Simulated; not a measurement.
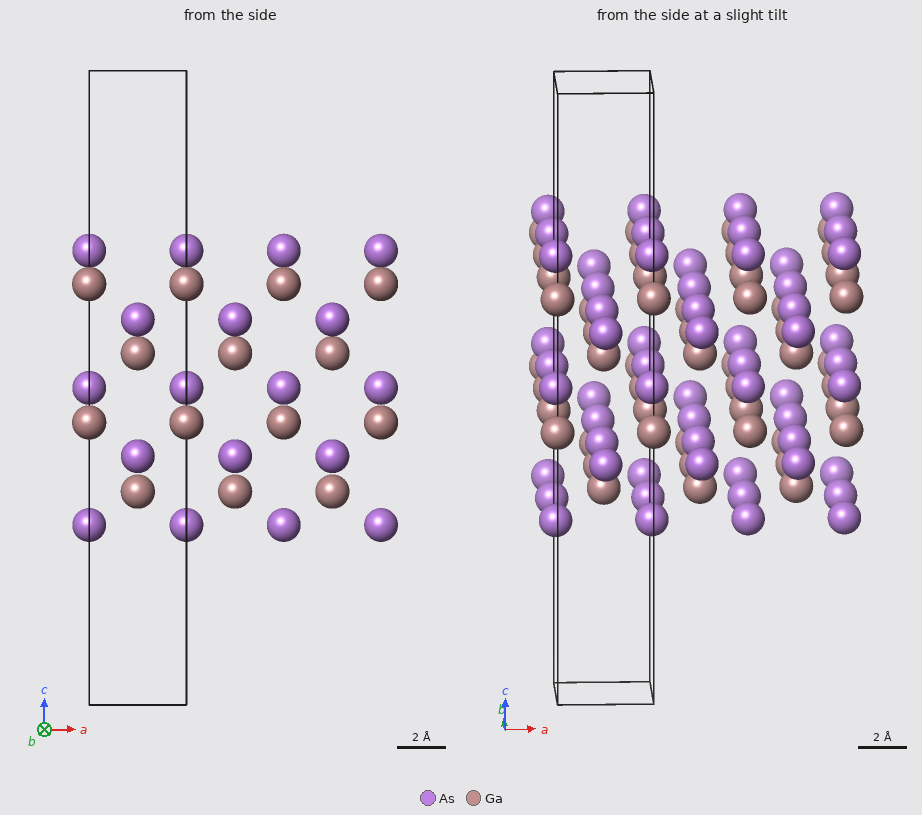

A spheres-only picture of a periodic slab, seen from the side and from the side at a slight tilt. The surface normal points up in side views; the box is the simulation cell. 3×3 cells are drawn in the plane, with atoms at the edges repeated.

The cell holds 4 Ga, 5 As. The slab was cut from bulk GaAs (F-43m).

Q: Which species face the vacuum on either side?

A: The top face ends in As, the bottom face in As. The two faces are alike.

Q: What is its extent along the surface normal?

A: About 11 Å from the lowest to the highest atom, with about 15 Å of vacuum to the next image.

Q: State the number of planes and their content from above.

A: Nine planes: As / Ga / As / Ga / As / Ga / As / Ga / As.

Q: What is the orientation of the surface?

A: (1 0 0).

Its origin is a structure based on an entry of the Crystallography Open Database, from which, or from its relaxed cell, a slab was cut. The atoms were relaxed in a fixed cell with DFT PBE, scalar-relativistic, plane waves, PAW.

Run time: the PBE relaxation behind this (9 atoms in its input) took 3.5 min on one thread of Intel Xeon 6975P-C (Granite Rapids), with a peak memory of 0.98 GiB. The host was shared, so the time is rough. The program was a development build.
